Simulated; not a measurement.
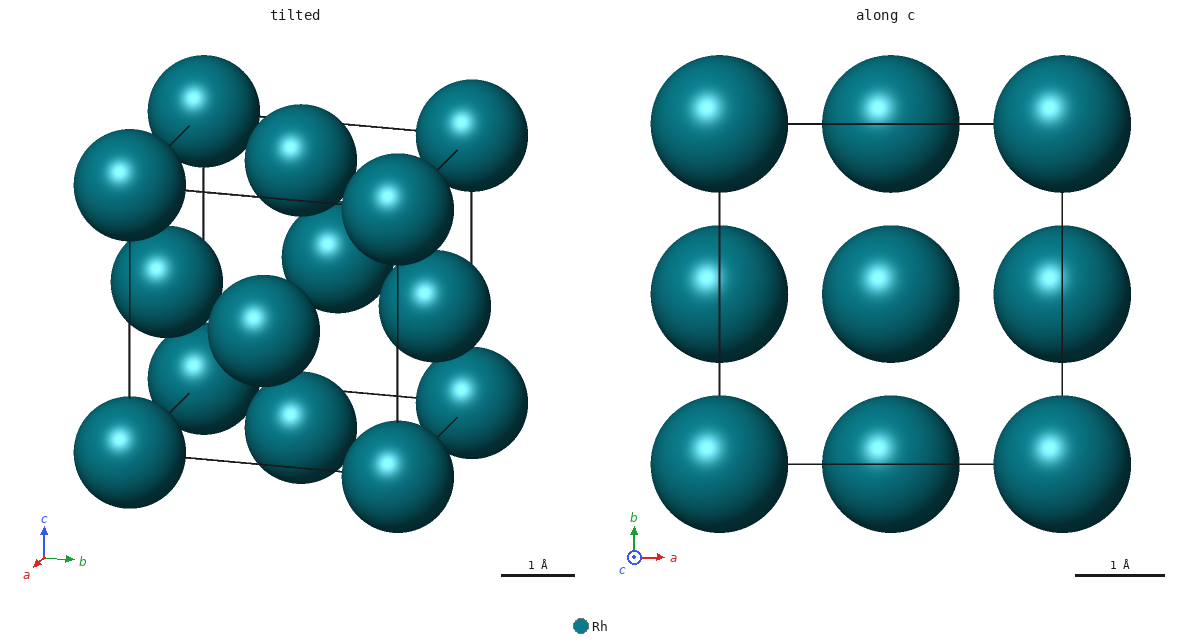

Figure: spheres-only view slightly off an axis and along the c axis. The drawn cell (a repeat of the simulation cell) is drawn as a box.

Rh, a = 3.87 Å, b = 3.84 Å, c = 3.84 Å, α = 90.90°, β = 90.00°, γ = 90.00°.

Level of theory and settings: DFT PBE, scalar-relativistic, plane waves, PAW, E_cut = 420 eV, k-points about 0.32 Å⁻¹ apart, Gaussian smearing of 0.1 eV, no spin polarisation.

Question: What is the electronic character?

Answer: No gap: in this calculation bands cross the Fermi level.

Question: What pressure does the calculation give for this cell?

Answer: The computed pressure is -3.4 GPa (stretched: it would shrink). The stress isn't hydrostatic: its largest component is 5.5 GPa in size.

It goes back to a structure based on an entry of the Materials Project. The cell was then strained or its atoms displaced on purpose. It was run through an electronic-structure code as a DFT input.

Run time: the PBE single point behind this (2 atoms in its input) took 9.5 s of wall time on 4 threads of Arm Neoverse N1, with a peak memory of 0.62 GiB. The host was shared, so the time is rough. The program was a development build.
